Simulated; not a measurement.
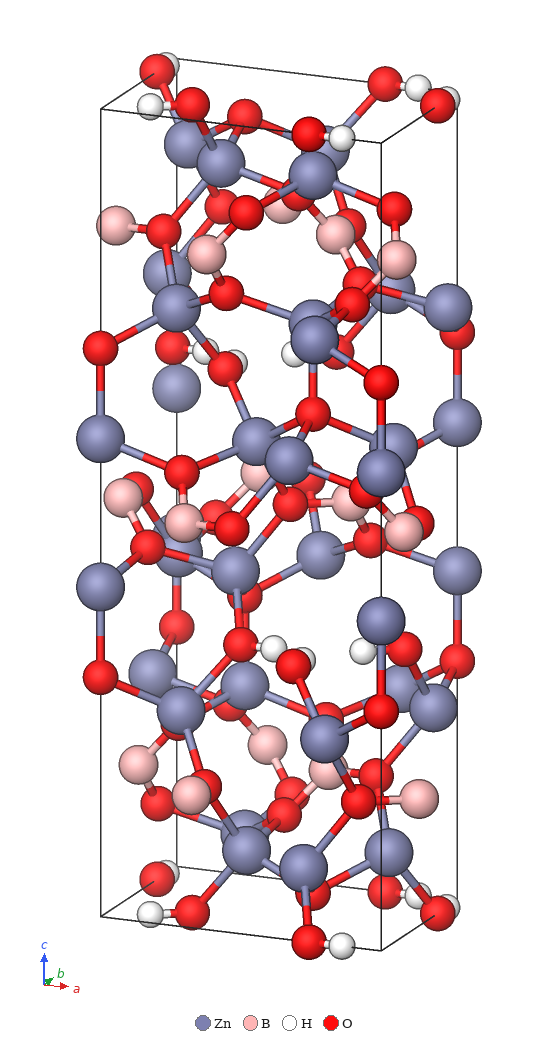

The structure above is drawn in ball-and-stick style and viewed slightly off an axis. The wireframe shows the conventional unit cell.

The composition is Zn₈B₃H₃O₁₄.

### What surrounds each H atom?

Each H has one O.

### What are the neighbours of Zn?

Each Zn has four O in a distorted tetrahedral arrangement.

### Is the bonded network molecular, chain-like, layered or three-dimensional?

The bonds build a three-dimensional framework.

Source of the structure: a structure listed in the Materials Project. Earlier steps of the study may have refined or changed the cell and positions. It was run through an electronic-structure code as a DFT input.

Run time: the run behind this (28 atoms in its input) needed 24 s (wall time) on one thread of Intel Xeon 6975P-C (Granite Rapids). The host was shared with other jobs. The program was a development build.
